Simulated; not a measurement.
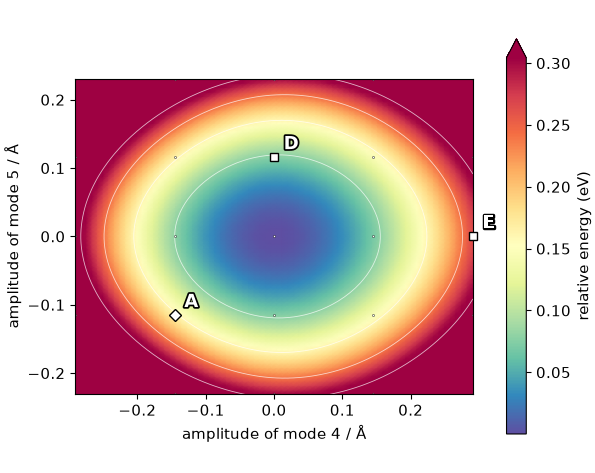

SrAlGeH (P3m1, No. 156; 4 atoms in the cell). The energy is mapped over two normal modes frozen in (zone-centre modes of the 4-atom cell of this scan). First axis: amplitude of mode 4 (125 cm⁻¹), largest displacement. Second axis: amplitude of mode 5 (136 cm⁻¹), largest displacement. Nothing is relaxed (the cell and all other modes fixed). Grid: 5 × 5 points; 15 points were computed and 10 follow by symmetry. Points are written as (first, second). Energies are in eV per cell, from the lowest grid point. Method: DFT LDA, scalar-relativistic, plane waves, PAW. Settings: cutoff 520 eV, k-mesh 9×9×8 in the order of the run's cell vectors, gaussian smearing 0.05 eV, no spin polarisation.

Drawn: a smooth colour map with a few white contour lines, dots at the grid points, one colour for all values above the top of the scale, lettered points. Between grid points the surface is interpolated.

Q: Is E the lowest point of the computed grid?

A: No. E lies 0.27 eV above the lowest grid point, which is at (0.000 Å, 0.000 Å).

Q: Rank the lettered points by energy, lowest first.

A: D (0.08 eV), A (0.17 eV), E (0.27 eV).

Cost: the run behind this (4 atoms in its input) took 21 min of wall time on one thread of Arm Neoverse N1. Launch command: `dft run input.yaml --threads 1 --pin off --max-ram 2048MiB --backend cpu --events-out ev --progress --plain --runs-dir out`. The host was shared, and the program was a development build.
